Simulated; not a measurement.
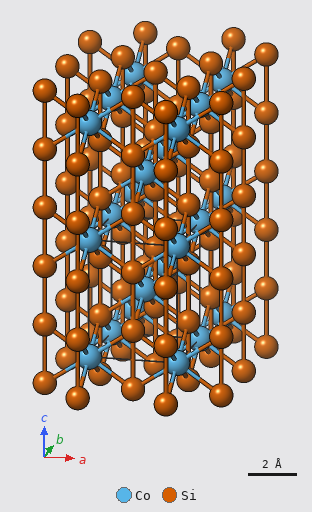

This is the input geometry for a relaxation of crystalline CoSi$_{2}$ (set up in I4/mmm). A ball-and-stick model of the cell of the calculation, repeated 1 × 2 × 2 with one cell outlined, seen slightly off an axis.

Case: uniaxial strain along c of -4.5 %; a, b and atoms relaxed.

The calculation used an electronic-structure code, DFT PBEsol, scalar-relativistic, plane waves, PAW.

The input:
```yaml
crystal:
  lattice:
    - [2.6861368232, 2.6861368232, 0.0]
    - [-2.6861368232, 2.6861368232, 0.0]
    - [0.0, 0.0, 5.0734450753]
  atoms:
    - { symbol: Co, position: [0.0, 0.0, 0.0] }
    - { symbol: Co, position: [0.5, 0.5, 0.5] }
    - { symbol: Si, position: [0.0, 0.5, 0.75] }
    - { symbol: Si, position: [0.5, 0.0, 0.75] }
    - { symbol: Si, position: [0.5, 0.0, 0.25] }
    - { symbol: Si, position: [0.0, 0.5, 0.25] }
basis:
  ecutwfc: 420
kpoints:
  mp_grid: { grid: [10, 10, 8] }
hamiltonian:
  xc: pbesol
scf:
  occupations: { method: gaussian, width: 0.1 }
output:
  forces: true
  stress: true
  eigenvalues: true
relax:
  adjacent_minimum: "off"
  f_tol: 0.008
  max_steps: 40
  cell: { stress_tol: 0.015, fix: [c, angles] }
```

Launched with:
```bash
dft run input.yaml --threads 1 --pin off --max-ram 2560MiB --backend cpu --events-out ev --progress --plain --runs-dir out
```

### Where does the relaxation end?

After 4 accepted moves (6 points after the start) the energy has fallen by 6.8 meV per cell of the calculation. All forces vanish by symmetry, so only the cell relaxes. The pressure goes from 5.09 to 2.69 GPa. At 2 points the geometry stayed and the basis and grid were re-selected for the new cell (energy shift of 0.5 meV per cell of the calculation at most each time). The atoms keep their places relative to the cell (all moves are under 0.005 Å). The drawn cell changes as follows: a = b 3.799 → 3.821 Å (+0.6 %), c unchanged at 5.073 Å; the volume changes by +1.2 %. Among the contacts that change: Co1–Si3 2.284 → 2.293 Å. The space group stays I4/mmm (No. 139).

Time and hardware: the PBEsol cell relaxation behind this (6 atoms in its input) took 3.5 min (wall time) on one thread of AMD EPYC 7R43 (Zen 3), with a peak memory of 0.52 GiB. The host was shared with other jobs. The program was a development build.
